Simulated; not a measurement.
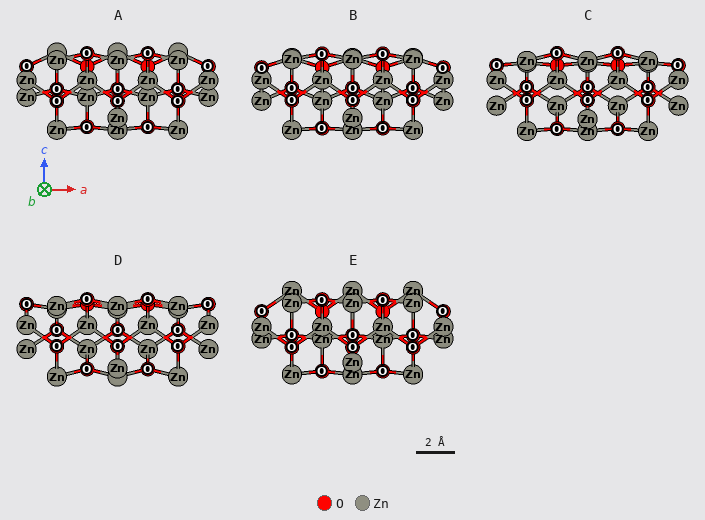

5 geometries from one relaxation of a slab of composition ZnO (cut from the P6_3mc phase), in shuffled order. A ball-and-stick model of the atoms within 5.8 Å of the atom that moves most (axes of the 2 × 1 repeat of the cell, outlined in the plane, without the vacuum (origin shifted)), seen along the b axis.

Case: (1 0 2) slab, atoms relaxed. The slab is the (1 0 2) face of ZnO.

Method: DFT PBEsol, scalar-relativistic, plane waves, PAW. Set-up: plane-wave cutoff 420 eV; k-point mesh 8 × 4 × 1; occupations gaussian; smearing width 0.05 eV; no spin polarisation; dipole correction; atoms relaxed in a fixed cell; force threshold 0.02 eV/Å; at most 60 steps.

Q: Order the frames from highest to lowest energy.

A: E, A, B, C, D. They are steps 0, 4, 9, 13, 22, at +2.178 eV per cell of the calculation, +0.932 eV per cell of the calculation, +0.740 eV per cell of the calculation, +0.390 eV per cell of the calculation relative to the last. The atom that moves furthest relative to the structure's centre is a Zn atom (1.13 Å at 32° to the normal (−c side)). By element the largest moves are Zn 1.13 Å, O 0.82 Å. The cell stays as it was. Among the contacts that change: O–Zn 3.238 → 1.965 Å, O–Zn 1.976 → 3.149 Å, O–Zn 1.976 → 2.841 Å, O–Zn 1.976 → 2.137 Å. New near contacts form, among them: O–Zn (3.24 → 1.96 Å). Near contacts open, among them: O–Zn (1.98 → 2.84 Å), O–Zn (1.98 → 3.15 Å). Among the angles between lasting bonds that change: Zn–O–Zn 108.7° → 92.1°, Zn–O–Zn 110.2° → 125.8°, O–Zn–O 110.2° → 125.8°. After 20 accepted moves (22 points after the start) the energy has fallen by 2.178 eV per cell of the calculation. Largest force component: 1.7 eV/Å at the start, 0.013 eV/Å at the end. The line search rejected the trial step at point 17 of the run, counted from 0. 1 step only repeated the SCF at the same geometry. The run took 22 min on 4 threads of Arm Neoverse V2, with other jobs on the host, peak memory 2.4 GiB.
